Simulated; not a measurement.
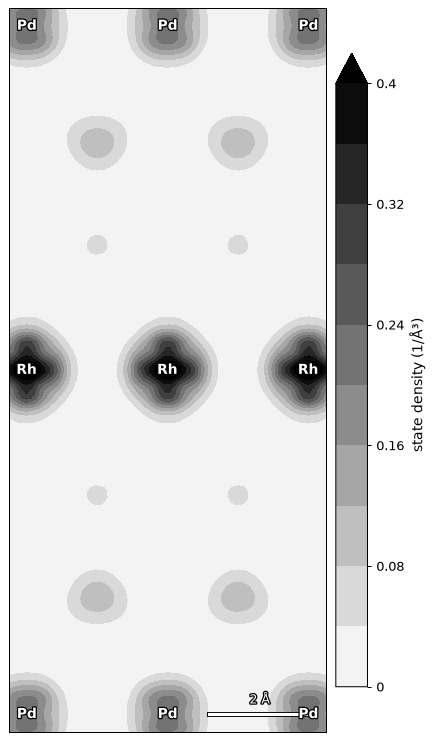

Figure 1: PdRh. Density of the Kohn–Sham states from 0.0 to +1.2 eV about the Fermi level (the empty states just over the Fermi level), scaled to one electron a cell: a map on the (010) plane of the conventional cell.

Space group R-3m; the calculation finds a residual pressure of about −8 GPa at this fixed cell. The cell comes from a database of computed structures, not from a measurement.

Computed with an electronic-structure code, DFT r2SCAN, scalar-relativistic, plane waves, PAW.

In a PAW calculation such maps are meaningful between the atoms, not at the nuclei.

Describe these states.

Löwdin projections on the PAW files' atomic orbitals give Rh 4d (65 %) and Pd 4d (30 %).
- In space (atomic cells sized by Bader volumes) the density divides as Rh about 65 % and Pd about 35 %.
- It nearly vanishes midway along the shortest Pd–Rh contact.
- It nearly vanishes midway along the shortest Pd–Pd contact.

Timing: of two timed runs behind this (inputs of 2 atoms), the shorter took 60 s of wall time and the longer 99 s, on one thread of Arm Neoverse V1. The hosts were shared, so the times are rough. The program was a development build.
